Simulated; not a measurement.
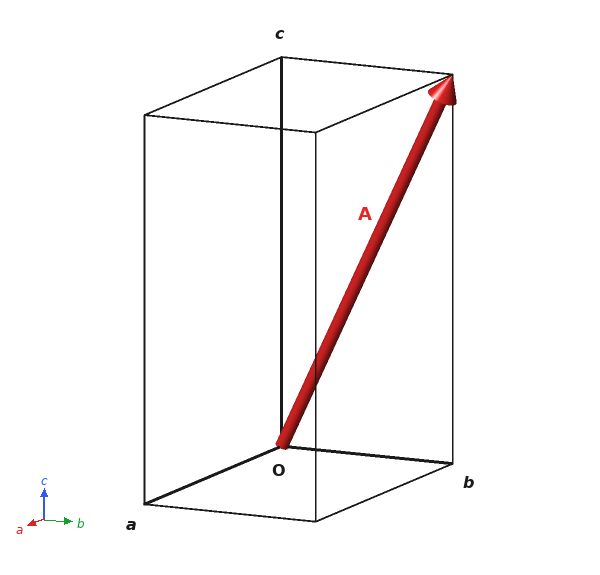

The arrow starts at a corner of the unit cell and ends on its surface; where a tip isn't a corner, dashed lines run from it parallel to the axes. Crystal: Cl, the geometry relaxed at a target pressure of 2 GPa with the program, DFT PBEsol, scalar-relativistic, plane waves, PAW. All values are computed from the atomic coordinates in the standard setting (tolerance 0.002 Å).

a = 6.115 Å, b = 3.746 Å, c = 7.818 Å, α = 90.00°, β = 90.00°, γ = 90.00°.

Question: Give [uvw] of the arrow.

Answer: Arrow A runs from (0, 0, 0) to (0, 1, 1), so [0 1 1].

Question: How long is the vector ua + vb + wc?

Answer: 8.669 Å.

The run behind this (4 atoms in its input) needed 62 s on one thread of Intel Xeon Platinum 8259CL (Skylake/Cascade Lake), with a peak memory of 0.47 GiB. The host was shared with other jobs. The program was a development build.
